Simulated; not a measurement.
# Calculations on SrC$_{2}$

## 1. One mode

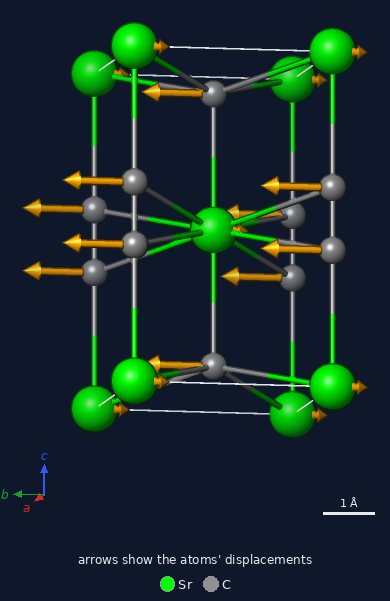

One vibrational mode of crystalline SrC₂ at the zone centre. The orange arrows are the displacements of the atoms (eigenvector over the root of the mass), of arbitrary overall length and sign. The picture is a ball-and-stick view of the conventional cell (2 times the calculation's cell), seen from a free direction. Lengths and directions refer to the drawn axes.

Computed with DFT LDA, scalar-relativistic, plane waves, PAW.

The input:
```yaml
crystal:
  lattice:
    - [-1.9957174602, 1.9957174602, 3.342137618]
    - [1.9957174602, -1.9957174602, 3.342137618]
    - [1.9957174602, 1.9957174602, -3.342137618]
  atoms:
    - { symbol: Sr, position: [0.0, 0.0, 0.0] }
    - { symbol: C, position: [0.4063724269, 0.4063724269, 0.0] }
    - { symbol: C, position: [0.5936275731, 0.5936275731, 0.0] }
basis:
  ecutwfc: 420
kpoints:
  mp_grid: { grid: [10, 10, 10] }
hamiltonian:
  xc: lda
scf:
  occupations: { method: fixed }
output:
  eigenvalues: true
phonons:
  method: dfpt
  dielectric: true
  rigid_motions: translations
  eigenvectors: true
```

Launched with:
```bash
dft run input.yaml --threads 1 --pin off --max-ram 3072MiB --backend cpu --events-out ev --progress --plain --runs-dir out
```

Frequencies are those without the non-analytic (LO–TO) term.

What mode is this, and where does it lie in the spectrum?

Answer. This is the E_u mode (doubly degenerate; one member of the set is drawn) at 207 cm⁻¹, the lowest optical level, infrared-active by symmetry. The C sublattice moves against the Sr sublattice, along b; the kinetic energy is shared as C 78 %, Sr 22 %. Its infrared intensity is 15 (D/Å)²/amu for the set.

## 2. Softest mode

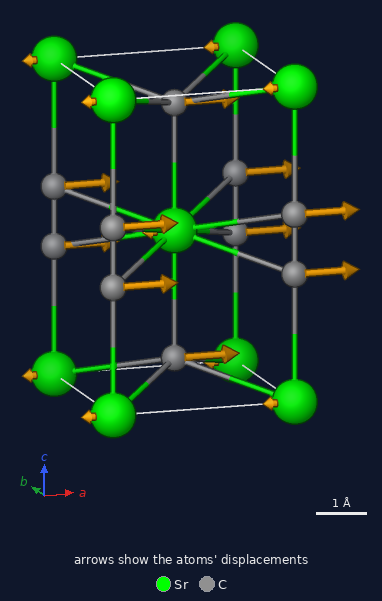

The lowest optical mode of crystalline SrC₂ relaxed at 5 GPa, space group I4/mmm (No. 139), at the zone centre. The orange arrows give the relative displacements of the atoms. The picture is a ball-and-stick view of the conventional cell (2 times the calculation's cell), seen slightly off an axis. Lengths and directions refer to the drawn axes.

The calculation used DFT LDA, scalar-relativistic, plane waves, PAW. Set-up: plane-wave cutoff 420 eV; k-point mesh 10 × 10 × 10; occupations fixed; target pressure 5 GPa; no spin polarisation.

Frequencies are those without the non-analytic (LO–TO) term.

### Is this crystal at a minimum with respect to the drawn distortion?

Yes: this softest mode has a real frequency, and so have all others here. That speaks for this wave vector alone: the rest of the zone isn't judged here. This is the E_u mode (doubly degenerate; one member of the set is drawn) at 30.2 meV, the lowest optical level, infrared-active by symmetry. The C sublattice moves against the Sr sublattice, along a; the kinetic energy is shared as C 78 %, Sr 22 %. Its infrared intensity is 15 (D/Å)²/amu for the set.

## 3. Softest mode

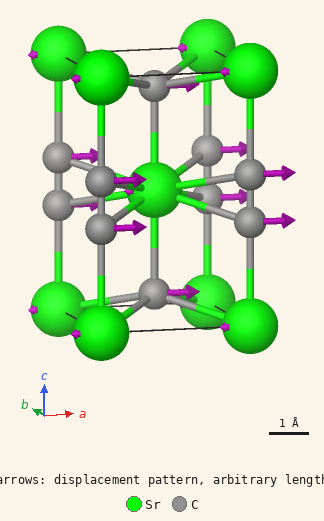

The lowest optical mode of a crystal of SrC₂ at 1.02 times its rest volume, space group I4/mmm (No. 139), at the zone centre. The purple arrows are the displacements of the atoms (eigenvector over the root of the mass), of arbitrary overall length and sign. A ball-and-stick model of the conventional cell (2 times the calculation's cell), seen from a free direction. Lengths and directions refer to the drawn axes.

Computed with DFT LDA, scalar-relativistic, plane waves, PAW. Set-up: plane-wave cutoff 420 eV; k-point mesh 10 × 10 × 10; occupations fixed; no spin polarisation.

Frequencies are those without the non-analytic (LO–TO) term.

Is the structure stable against all modes at this point?

Yes: this softest mode has a real frequency, and so have all others here. That speaks for this wave vector alone: the rest of the zone isn't judged here. This is the E_u mode (doubly degenerate; one member of the set is drawn) at 197 cm⁻¹, the lowest optical level, infrared-active by symmetry. The C sublattice moves against the Sr sublattice, along a; the kinetic energy is shared as C 78 %, Sr 22 %. Its infrared intensity is 14 (D/Å)²/amu for the set.

Timing: 3 timed runs behind this (LDA phonon) took 2.2 to 4.9 min of wall time each, on one thread of Arm Neoverse N1 or Intel Xeon Platinum 8488C (Sapphire Rapids). The hosts were shared, and the program was a development build.
